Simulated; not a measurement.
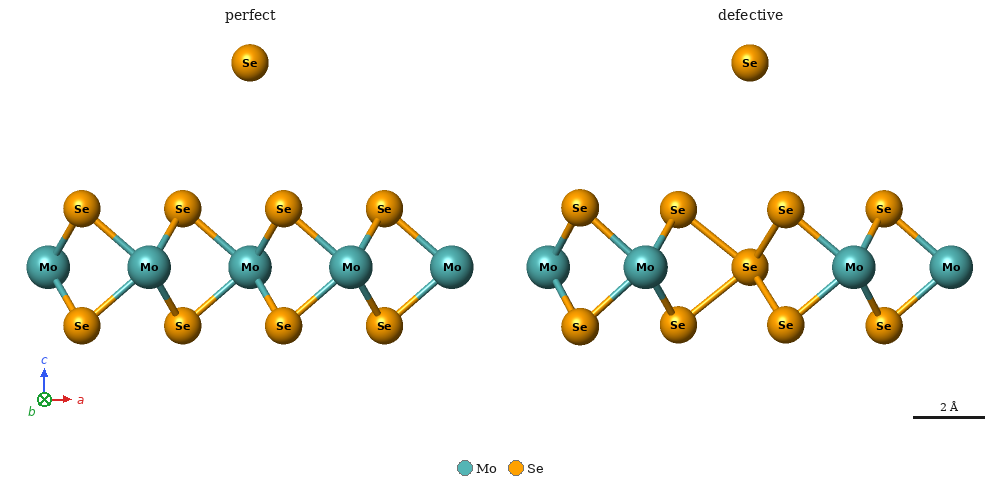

Left: perfect MoSe$_{2}$. Right: the same region with one point defect, after relaxing the atoms in a supercell of 39 sites. A ball-and-stick model of the atoms within 6.0 Å of one point, in a slice 5.0 Å thick across the line of sight, seen along the b axis.

Computed with an electronic-structure code, DFT PBE, scalar-relativistic, plane waves, PAW. Set-up: plane-wave cutoff 420 eV; k-point mesh 2 × 2 × 2; occupations gaussian; smearing width 0.01 eV; mesh shifted by (0.5, 0.5, 0.5); collinear spin. The cell is small and the k-mesh coarse, so the numbers are rough. A uniform background neutralises the charged cell. The axes drawn are those of the host's conventional cell.

### Which defect is it?

A molybdenum atom is replaced by selenium.

The charge state of the cell is +1.

### What does the relaxation do around it?

In the host the Mo atom has 6 Se at 2.54 Å; the Se atom ends with 6 Se at 2.62 Å. Of the host's atoms, a selenium atom moves furthest from its site, by 0.13 Å. The cell's net moment is 1.00 μB.

Wall time of the runs with 39 atoms in the input, where recorded: PBE single point, 51 s on 4 threads of Intel Xeon at 2.5 GHz (Skylake/Cascade Lake); PBE relaxation, 4.6 min on 4 threads of AMD EPYC 7B13 (Zen 3). Each time covers all that its run computed. The machines were shared, and the program was a development build.
